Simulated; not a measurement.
## What a change does: single-point calculation on CuPd

System: CuPd (2 atoms in the cell).
Method of the first run: DFT PBE, scalar-relativistic, plane waves, PAW, no spin polarisation.

The structure derives from an entry of the Crystallography Open Database. Text and figures count atoms from 1; the logs count them from 0 in places.

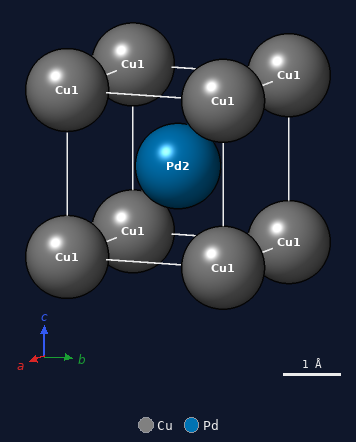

The input geometry (spheres-only view of the cell of the calculation, seen slightly off an axis; atoms are numbered from 1 in the order of the input).

**Input file, the first run**
```yaml
crystal:
  lattice:
    - [2.988, 0.0, 0.0]
    - [0.0, 2.988, 0.0]
    - [0.0, 0.0, 2.988]
  atoms:
    - { symbol: Cu, position: [0.0, 0.0, 0.0] }
    - { symbol: Pd, position: [0.5, 0.5, 0.5] }
basis:
  ecutwfc: 420
kpoints:
  mp_grid: { grid: [6, 6, 6] }
hamiltonian:
  xc: pbe
scf:
  occupations: { method: gaussian, width: 0.1 }
output:
  forces: true
  stress: true
  eigenvalues: true
```

Command:
```bash
dft run input.yaml --threads 1 --pin off --max-ram 2560MiB --backend cpu --events-out ev --progress --plain --runs-dir out
```

Hardware: 1 thread of Arm Neoverse V1, 112 GiB of memory available, shared host.

**Output, shortened to warnings, some set-up lines, iterations and results (the first run)**
```
Basis set: ecut = 420 eV, 485 PW (Γ), exchange–correlation on 40×40×40 points (8 copies of the dense FFT grid, shifted against one another)
Symmetry: 48 space group operations
k-points: 20 of 216
Initial density: superposition of atomic densities (neutral atoms: chi_scale 0, normalization atom), corrected by the library's trained network
[...]
SCF iter   1: F=—  HF=-13598.257193 eV  |F-HF|=—  |Δ(HF+E_count)|=         —  Δρ=8.89e-3  dr2=1.43e-2  ethr=1.77e-3  ⟨swp⟩=5.2  Hψ=1906  notcnv=0
SCF iter   2: F=—  HF=-13598.254632 eV  |F-HF|=—  |Δ(HF+E_count)|=   2.56e-3  Δρ=1.61e-3  dr2=2.96e-4  ethr=3.86e-5  ⟨swp⟩=2.2  Hψ=846  notcnv=0
SCF iter   3: F=—  HF=-13598.254605 eV  |F-HF|=—  |Δ(HF+E_count)|=   2.69e-5  Δρ=8.88e-4  dr2=1.01e-4  ethr=7.99e-7  ⟨swp⟩=2.1  Hψ=778  notcnv=0
SCF iter   4: F=—  HF=-13598.254609 eV  |F-HF|=—  |Δ(HF+E_count)|=   3.50e-6  Δρ=1.23e-4  dr2=3.55e-6  ethr=2.73e-7  ⟨swp⟩=2.0  Hψ=642  notcnv=0
SCF iter   5: F=—  HF=-13598.254516 eV  |F-HF|=—  |Δ(HF+E_count)|=   9.28e-5  Δρ=1.99e-5  dr2=2.73e-8  ethr=9.60e-9  ⟨swp⟩=2.2  Hψ=645  notcnv=0
SCF iter   6: F=-13598.254516 eV  HF=-13598.254516 eV  |F-HF|=1.82e-10  |Δ(HF+E_count)|=   5.37e-8  Δρ=2.66e-6  dr2=4.96e-10  ethr=7.37e-11  ⟨swp⟩=3.4  Hψ=1632  notcnv=0
SCF 1 converged in 6 iterations: F = -13598.254516 eV  dr2 = 4.96e-10
SCF converged after 6 iterations
Free energy (F): -13598.254516 eV
Harris-Foulkes:  -13598.254516 eV  (|F-HF|=1.82e-10)
Internal energy: -13598.253709 eV  (E = F + TS)
E sigma→0 (E₀):  -13598.254113 eV
Entropy (-TS):   -0.000807 eV (-0.403 meV/atom)
Fermi energy:    18.186363 eV
--- Per-component energies (eV) ---
  E_band       = -484.226485
  E_kinetic    = 815.121651
  E_local      = -5892.794442  (includes V_loc(G=0)·N_el)
  E_nonlocal   = 609.939112
  E_hartree    = 2548.317149
  E_xc         = -258.299547
  E_vxc        = -327.291727  (∫ρ·V_xc dr)
  E_paw        = -5415.690796  (= ΣΔE_a)
  E_vpaw       = -785.835218  (= ΣTr[D̂ρ^β])
  E_aug_tail   = 0.000449  (compensation charges beyond the density's cutoff)
  E_ewald      = -6004.847285
  E_smearing   = -0.000807  (= −TS)
  E_closure    = -0.000000  (closes the sum)
  Σ components = -13598.254516   (vs F -13598.254516, Δ=0.00e0)
--- Forces (eV/Å), atoms counted from 1 ---
  atom   1  Cu    -0.00000000     0.00000000     0.00000000
  atom   2  Pd     0.00000000    -0.00000000    -0.00000000
  max |Σ_I F_I| component: 1.05e-28 eV/Å
--- Stress (GPa, compression-positive) ---
        4.852620       0.000000       0.000000
        0.000000       4.852620       0.000000
        0.000000       0.000000       4.852620
  P = ⅓ Tr σ = 4.8526 GPa (48.526 kbar)
```

The second run used a changed input.

**The two runs side by side**

| quantity | the first run | the second run |
| --- | --- | --- |
| outcome | converged | converged |
| free energy per atom (eV) | −6799.1273 | −6799.1253 |
| energy per atom, smearing taken to zero (eV) | −6799.1271 | −6799.1235 |
| gap on the mesh (eV) | 0.00 | 0.00 |
| pressure (GPa) | 4.85 | 4.40 |
| largest force (eV/Å) | 0.000 | 0.000 |
| SCF iterations | 6 | 6 |
| irreducible k-points | 20 | 120 |
| plane waves at Γ | 485 | 485 |
| wall time (shared host) | 1.1 s | 4.8 s |

Which change of the input explains these differences?

The change (lines with − go, lines with + come):
```diff
-  mp_grid: { grid: [6, 6, 6] }
+  mp_grid: { grid: [14, 14, 14] }
+  populations: true
```

The free energy of the second run is 2.0 meV per atom higher, which measures how much it depends on this numerical setting. The pressure goes from 4.85 to 4.40 GPa. The number of SCF iterations is the same. The irreducible k-points go from 20 to 120.

**Output, shortened to warnings, some set-up lines, iterations and results (the second run)**
```
Basis set: ecut = 420 eV, 485 PW (Γ), exchange–correlation on 40×40×40 points (8 copies of the dense FFT grid, shifted against one another)
Symmetry: 48 space group operations
k-points: 120 of 2744
Initial density: superposition of atomic densities (neutral atoms: chi_scale 0, normalization atom), corrected by the library's trained network
[...]
SCF iter   1: F=—  HF=-13598.251062 eV  |F-HF|=—  |Δ(HF+E_count)|=         —  Δρ=4.14e-3  dr2=4.41e-3  ethr=1.77e-3  ⟨swp⟩=5.5  Hψ=11427  notcnv=0
SCF iter   2: F=—  HF=-13598.250890 eV  |F-HF|=—  |Δ(HF+E_count)|=   1.72e-4  Δρ=2.26e-3  dr2=1.69e-3  ethr=1.19e-5  ⟨swp⟩=2.0  Hψ=4369  notcnv=0
SCF iter   3: F=—  HF=-13598.250674 eV  |F-HF|=—  |Δ(HF+E_count)|=   2.15e-4  Δρ=8.29e-4  dr2=9.54e-5  ethr=4.58e-6  ⟨swp⟩=2.3  Hψ=3784  notcnv=0
SCF iter   4: F=—  HF=-13598.250566 eV  |F-HF|=—  |Δ(HF+E_count)|=   1.08e-4  Δρ=1.28e-4  dr2=5.02e-6  ethr=2.58e-7  ⟨swp⟩=2.1  Hψ=4142  notcnv=0
SCF iter   5: F=-13598.250566 eV  HF=-13598.250566 eV  |F-HF|=3.71e-8  |Δ(HF+E_count)|=   5.62e-7  Δρ=1.74e-5  dr2=2.77e-8  ethr=1.36e-8  ⟨swp⟩=2.5  Hψ=3951  notcnv=0
SCF iter   6: F=-13598.250566 eV  HF=-13598.250566 eV  |F-HF|=2.18e-9  |Δ(HF+E_count)|=   4.09e-8  Δρ=2.76e-6  dr2=1.05e-9  ethr=7.49e-11  ⟨swp⟩=3.1  Hψ=9832  notcnv=0
SCF 1 converged in 6 iterations: F = -13598.250566 eV  dr2 = 1.05e-9
SCF converged after 6 iterations
Free energy (F): -13598.250566 eV
Harris-Foulkes:  -13598.250566 eV  (|F-HF|=2.18e-9)
Internal energy: -13598.243524 eV  (E = F + TS)
E sigma→0 (E₀):  -13598.247045 eV
Entropy (-TS):   -0.007042 eV (-3.521 meV/atom)
Fermi energy:    17.960941 eV
--- Per-component energies (eV) ---
  E_band       = -485.807998
  E_kinetic    = 814.732459
  E_local      = -5890.072328  (includes V_loc(G=0)·N_el)
  E_nonlocal   = 609.089540
  E_hartree    = 2546.108544
  E_xc         = -258.328082
  E_vxc        = -327.331700  (∫ρ·V_xc dr)
  E_paw        = -5414.926821  (= ΣΔE_a)
  E_vpaw       = -784.446464  (= ΣTr[D̂ρ^β])
  E_aug_tail   = 0.000449  (compensation charges beyond the density's cutoff)
  E_ewald      = -6004.847285
  E_smearing   = -0.007042  (= −TS)
  E_closure    = 0.000000  (closes the sum)
  Σ components = -13598.250566   (vs F -13598.250566, Δ=0.00e0)
--- Forces (eV/Å), atoms counted from 1 ---
  atom   1  Cu    -0.00000000    -0.00000000     0.00000000
  atom   2  Pd     0.00000000    -0.00000000     0.00000000
  max |Σ_I F_I| component: 6.48e-29 eV/Å
--- Stress (GPa, compression-positive) ---
        4.399890      -0.000000       0.000000
       -0.000000       4.399890       0.000000
        0.000000       0.000000       4.399890
  P = ⅓ Tr σ = 4.3999 GPa (43.999 kbar)
--- Löwdin populations: 2 sites ---
  site symbol       q [e]
     0     Cu     19.0498
     1     Pd     17.5475
  spilling = 0.010882 (of n_electrons = 37.000000)
```
